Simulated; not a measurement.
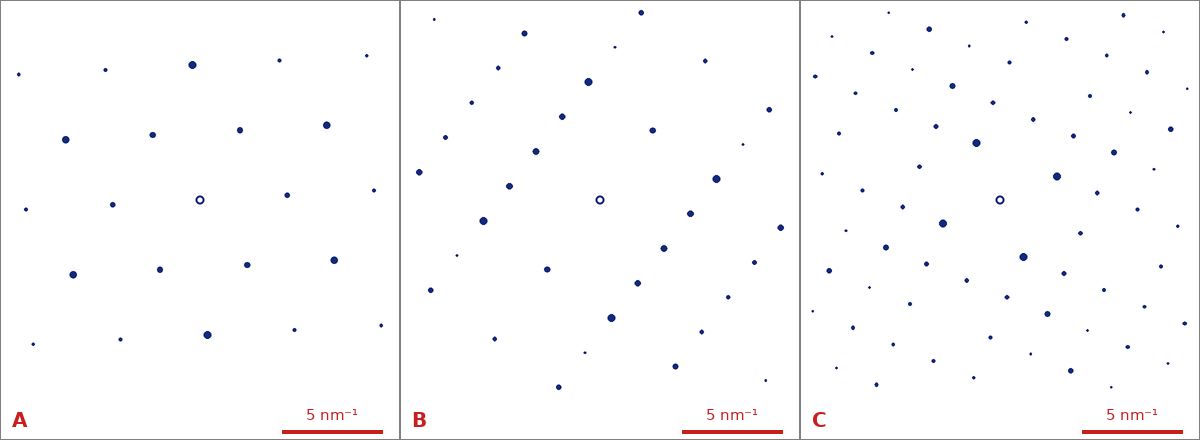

Simulated selected-area electron diffraction patterns (200 kV, kinematic approximation, thin crystal, B = 0.5 Å² for all atoms).

All three come from TiO2, space group P4_2/mnm (No. 136), a = 4.59 Å, c = 2.96 Å. Structure: the input geometry of an electronic-structure calculation (not necessarily at equilibrium).

```csv
atom,site,symmetry,x,y,z
O,4f,m.2m,0.3270,0.3270,0.0000
Ti,2a,m.mm,0.0000,0.0000,0.0000
```

Question: Assign the zone axes [001], [100], [101] to A, B and C.

Answer: A is [100]: centred rectangular net of 0 1 1 at d = 2.49 Å and 0 -1 1 at d = 2.49 Å, at 65.6°. B is [101]: rectangular net of 0 1 0 (itself extinct) at d = 4.59 Å and 1 0 -1 at d = 2.49 Å, at 90.0°. C is [001]: square net of 0 1 0 (itself extinct) at d = 4.59 Å and -1 0 0 (itself extinct) at d = 4.59 Å, at 90.0°.

Timing: the run behind this (6 atoms in its input) took 11 s (wall time) on 2 threads of Arm Neoverse V1, with a peak memory of 0.43 GiB. The host was shared, and the program was a development build.
